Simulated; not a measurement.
Here is a crystal structure:

Space group R3m:H (No. 160). a = 4.725 Å, b = 4.725 Å, c = 22.450 Å, α = 90.00°, β = 90.00°, γ = 120.00°
```
atom  site  symmetry       x       y       z
  Cd    3a        3m  0.6667  0.3333  0.3315
  Hg    3a        3m  0.3333  0.6667  0.1687
  Te    3a        3m  0.0000  0.0000  0.1249
  Te    3a        3m  0.3333  0.6667  0.2916
```

Question: Before looking at a picture, describe the arrangement of atoms.

Answer: The material is CdHgTe2. Space group: R3m (No. 160). Lattice: rhombohedral (trigonal R). One cell contains 3 Cd, 3 Hg, 6 Te, 12 atoms in all. Cd is coordinated by four Te in a tetrahedral arrangement at 2.85 to 2.87 Å. The coordination shell of Hg holds four Te in a tetrahedral arrangement at 2.76 to 2.90 Å. Te takes two kinds of site: 3a with three Hg and one Cd in a tetrahedral arrangement (2.90 Å to Hg, 2.85 Å to Cd); 3a with three Cd and one Hg in a tetrahedral arrangement (2.87 Å to Cd, 2.76 Å to Hg). The bonds build a three-dimensional framework.

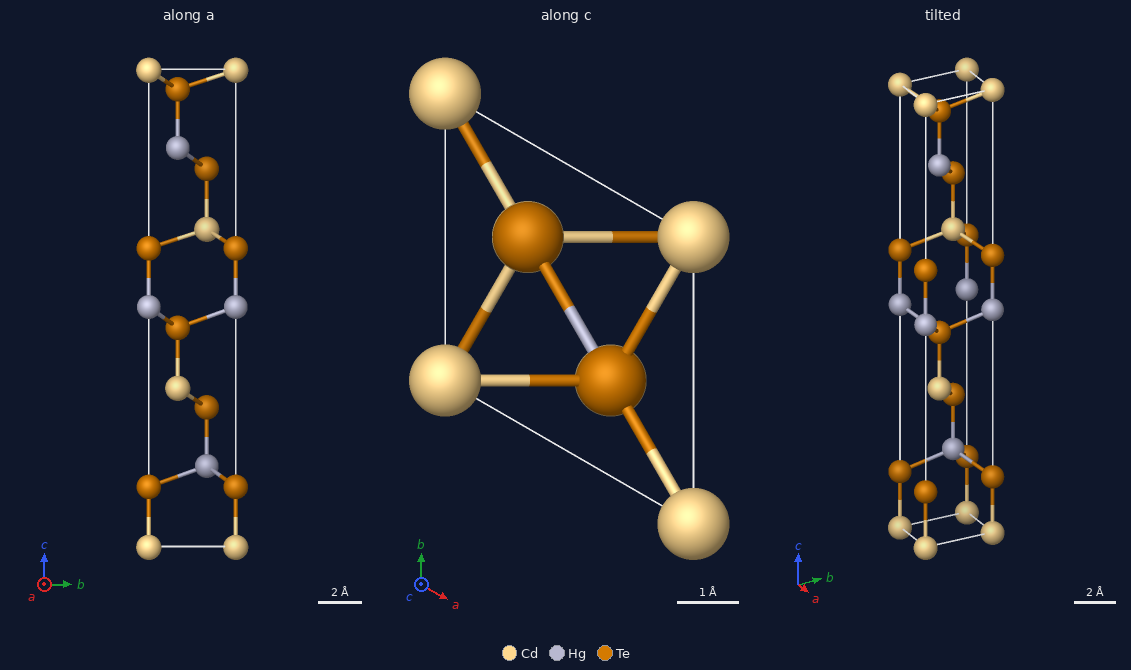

The image is a ball-and-stick drawing of a crystal, viewed along the a axis, along the c axis and slightly off an axis. Atoms at the boundary of the conventional unit cell (the box) are drawn once for each face, edge or corner they touch.

The cell started as a structure listed in the Materials Project. The cell was then strained or its atoms displaced on purpose. It was set up as input for a calculation with the program.

Time and hardware: the run behind this (4 atoms in its input, one SCF iteration) was stopped at its time limit after 29 s of wall time on one thread (processor not recorded). Command: `dft run input.yaml --threads 1 --pin off --max-ram 1331MiB --backend cpu --events-out ev --progress --plain --runs-dir out`. The program was a development build.
